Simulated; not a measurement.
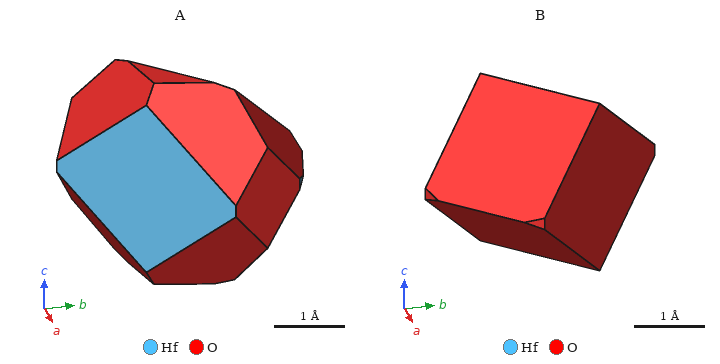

Computed Voronoi cells of the 2 sites of this structure, drawn to one scale and in one orientation; each face has the colour of the neighbour behind it.

HfO2, space group P4_2/mnm (No. 136), a = 4.640 Å, b = 4.640 Å, c = 3.152 Å, α = 90.00°, β = 90.00°, γ = 90.00°

| site | Wyckoff | x | y | z |
| --- | --- | --- | --- | --- |
| Hf | 2a | 0.0000 | 0.0000 | 0.0000 |
| O | 4f | 0.1955 | 0.8045 | 0.5000 |

Source: the geometry relaxed at fixed volume with the program, DFT PBE, scalar-relativistic, plane waves, PAW.

> Which cell belongs to which site?

A is O (14 faces above 1 % of the solid angle, 12.8 Å³, facing Hf 50 %, O 50 %); B is Hf (6 faces above 1 % of the solid angle, 8.4 Å³, facing only O).

Time and hardware: the PBE fixed-volume relaxation behind this (6 atoms in its input) took 32 s of wall time on one thread of Intel Xeon Platinum 8375C (Ice Lake). The host was shared, and the program was a development build.
